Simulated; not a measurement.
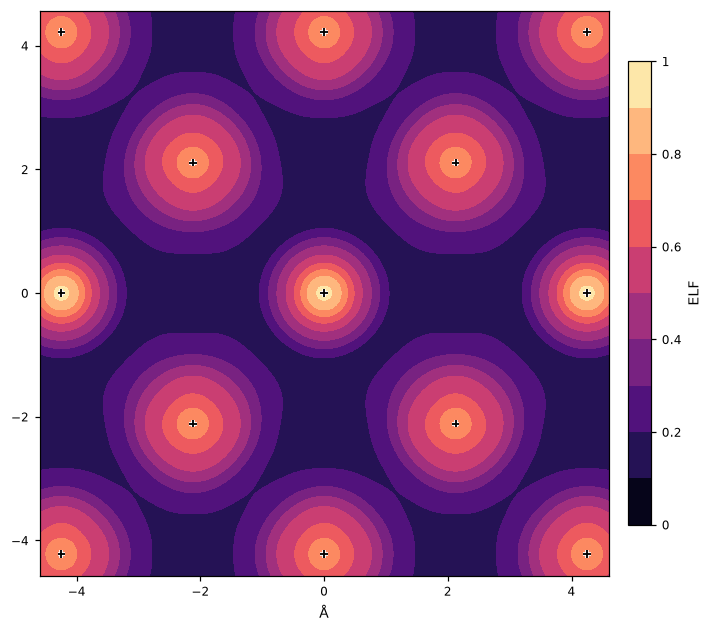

The ELF on a plane through atoms (crosses mark nuclei in the plane).

Level of theory: DFT PBE, scalar-relativistic, plane waves, PAW.

Candidates:
A. SrTiO₃, a = 4.01 Å, b = 4.01 Å, c = 4.01 Å, α = 90.00°, β = 90.00°, γ = 90.00°. Space group Pm-3m; a generated structure, not necessarily the stable one; changed on purpose from its base cell (volume × 1.054 of the coarse rest volume); computed pressure about −8 GPa in this cell; computed without spin polarisation.
B. CdAu₃, a = 4.25 Å, b = 4.25 Å, c = 8.44 Å, α = 90.00°, β = 90.00°, γ = 90.00°. Space group I4/mmm; a structure from a database of computed crystals, not necessarily the ambient phase; changed on purpose from its base cell (strained, and its atoms moved where the space group lets them); computed pressure about −3 GPa in this cell; computed without spin polarisation.
C. Ba, a = 4.92 Å, b = 4.92 Å, c = 4.92 Å, α = 90.00°, β = 90.00°, γ = 90.00°. Space group Im-3m; changed on purpose from its base cell (functional PBE, strained and moved within the space group).

### Which system is this?

Candidate B: CdAu₃ on the (100) plane of the conventional cell, which holds Cd and Au. Cd–Au (2.99 Å): the ELF is about 0.20 at the midpoint (no localised pair shows between them). Au–Au (2.99 Å): the ELF is about 0.20 at the midpoint (no localised pair shows between them).

Timing: 3 timed runs behind this (PBE single point) took 1.8 to 26 s of wall time each, on one thread of Intel Xeon 6975P-C (Granite Rapids). Launch command of the longest: `dft run input.yaml --threads 1 --pin off --max-ram 1331MiB --backend cpu --events-out ev --progress --plain --runs-dir out`. The hosts were shared with other jobs. The program was a development build.
